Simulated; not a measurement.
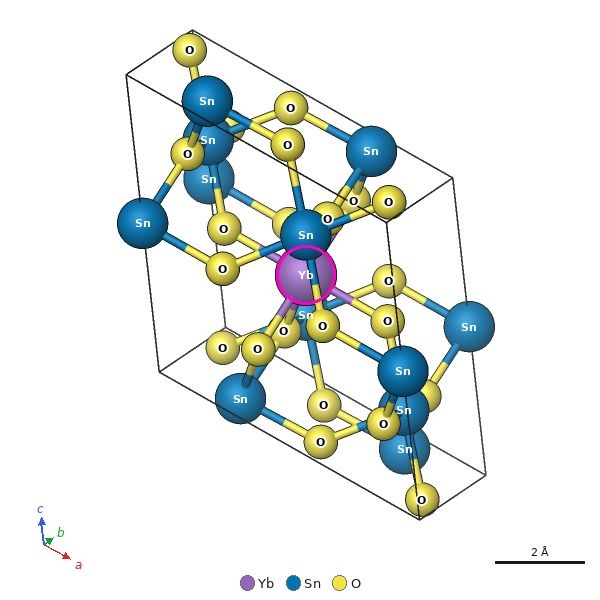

View slightly off an axis, drawn as a ball-and-stick model. One supercell is framed, with atoms on its boundary repeated. The host is SnO2, in a cell of 24 sites, and the cell is neutral. A ring marks the defect's site.

Q: Describe the defect.

A: Ytterbium on a tin site (a substitutional impurity). It is bonded to six O in a distorted octahedral arrangement at about 2.1 to 2.2 Å.

The atoms were relaxed in the host's cell with DFT PBE+U, scalar-relativistic, plane waves, PAW.

Cost: the PBE+U relaxation behind this (24 atoms in its input) took 6.7 min on 8 threads of Arm Neoverse V1, with a peak memory of 3.6 GiB. The machine was shared, and the program was a development build.
